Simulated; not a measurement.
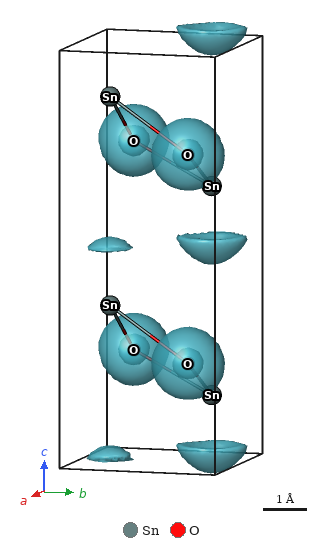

*SnO. Isosurface of the electron localisation function at 0.7 (cyan), seen slightly off an axis. Core shells and regions of very low density are left out. Sticks mark near contacts.*

Space group P4mm; a structure from a database of computed crystals, not necessarily the ambient phase; changed on purpose from its base cell (all Sn atoms moved +0.150 Å, as atom 1 along Cartesian [0 0 1]); not relaxed (largest force 1.3 eV/Å).

These are results of an electronic-structure code, DFT r2SCAN, scalar-relativistic, plane waves, PAW, not measurements.

Core electrons are frozen (PAW), and the valence fields are smoothed inside the atomic spheres.

Where are the electrons localised?

The ELF exceeds this value in four lobes on Sn, pointing away from the bonds (lone pairs) and four regions wrapped around O (the valence shell of each), counted in one cell of 8 atoms. Regions shared between cells count once.

Values along the shortest contacts:
Sn–O (2.15 Å): the ELF peaks at about 0.85 in the valence shell of O, 0.6 Å from its nucleus, and is about 0.20 at the midpoint: no localised pair shows between them. Sn–O (2.30 Å): the ELF peaks at about 0.85 in the valence shell of O, 0.6 Å from its nucleus, and drops to about 0.15 between the two atoms: no localised pair shows between them.

Metal or insulator at this level of theory?

It is gapped, with a Kohn–Sham gap of 0.31 eV on the k-point mesh, an upper bound to the gap of this method.

Timing: the r2SCAN single point behind this (8 atoms in its input) took 53 s of wall time on 2 threads of virtual AMD Turin (Zen 5), with a peak memory of 1 GiB. The command was `dft run input.yaml --threads 2 --pin off --max-ram 5120MiB --backend cpu --events-out ev --progress --plain --runs-dir out`. The host was shared, so the time is rough. The program was a development build.
